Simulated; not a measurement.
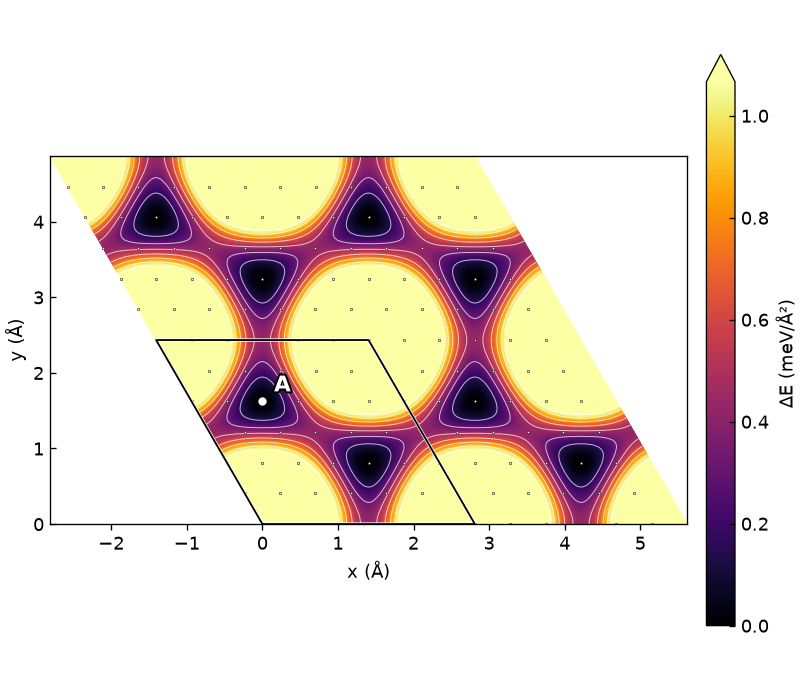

A bilayer of two NiO₂ sheets (1T type), the upper one turned by 180 degrees about the normal (6 atoms in the cell). The upper layer of a bilayer is slid over the lower one; relaxed at each slide: nothing; the origin of the map has O4 above O3; the distance between the facing planes is held at 2.80 Å. Places are given modulo a cell vector. The map is drawn in real space over the plane of the slide. The scan uses a 6 × 6 grid; 7 points were computed and 29 follow by symmetry. Energies are in meV/Å², from the lowest grid point. At a held distance the lowest stacking need not be the one that binds best once the distance relaxes. Level of theory: DFT PBE+D3(BJ), scalar-relativistic, plane waves, PAW. Settings: cutoff 420 eV, k-mesh 12×12×1, gaussian smearing 0.05 eV, no spin polarisation.

The picture shows a smooth colour map with a few white contour lines, dots at the grid points, the outline of one cell of the 2 × 2 shown, one colour for all values above the top of the scale, the point A. Between grid points the surface is interpolated.

> Find the lowest pass out of the well at A.

The easiest path leads from the well at (2/6, 4/6) of the cell vectors to a well of about the same depth at (4/6, 2/6) of the cell vectors. Its highest point lies about 0.43 meV/Å² above the bottom of the first well on the interpolated surface, at (3/6, 0/6) of the cell vectors. This is the barrier on the constrained surface; relaxing the other coordinates would change it.

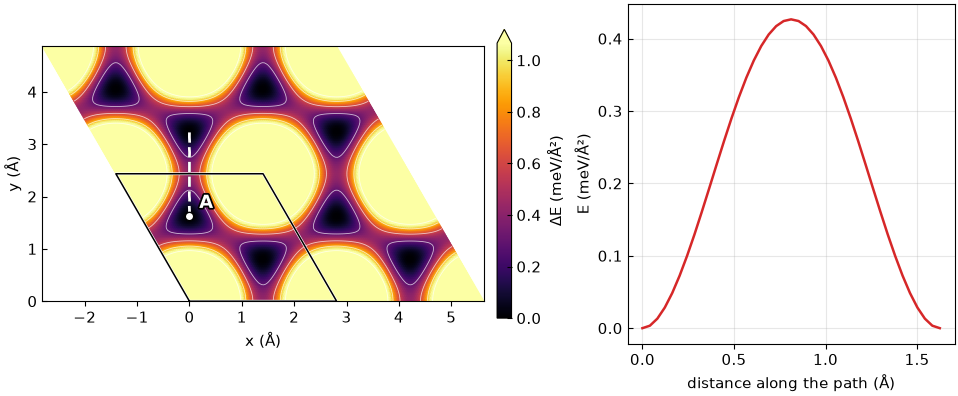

The picture shows a smooth colour map with a few white contour lines, a line along the lowest path, the outline of one cell of the 2 × 2 shown, one colour for all values above the top of the scale, the energy along the path at the right. Between grid points the surface is interpolated.

The run behind this (6 atoms in its input) needed 5.1 min on one thread of Intel Xeon Platinum 8259CL (Skylake/Cascade Lake). Launch command: `dft run input.yaml --threads 1 --pin off --max-ram 3072MiB --backend cpu --events-out ev --progress --plain --runs-dir out`. The host was shared, so the time is rough. The program was a development build.
